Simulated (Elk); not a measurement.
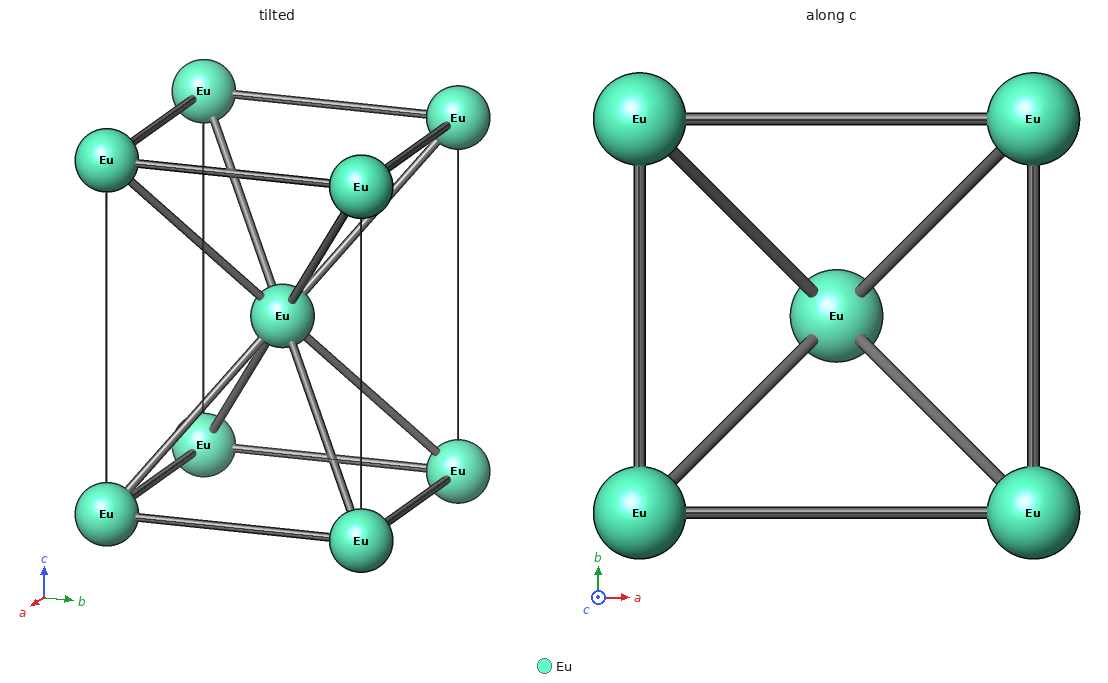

An orthographic ball-and-stick view of the structure, slightly off an axis and along the c axis. The edges of the conventional unit cell are marked.

Cell constants: a = 4.005 Å, b = 4.005 Å, c = 5.411 Å, α = 90.00°, β = 90.00°, γ = 90.00°.

**How many atoms belong to the cell?**

2 (europium), counting shared atoms by their share.

**Which of the Bravais lattices applies?**

Body-centred tetragonal.

**Which space group does it belong to?**

I4/mmm (No. 139), with Eu on 2a.

**Describe the bonded network.**

The bonds build a three-dimensional framework.

Its origin is a structure listed in the Materials Project. The cell was then strained or its atoms displaced on purpose. It was the input of a calculation with Elk.

Cost: the Elk run behind this took 1.8 min of wall time on one thread (processor not recorded).
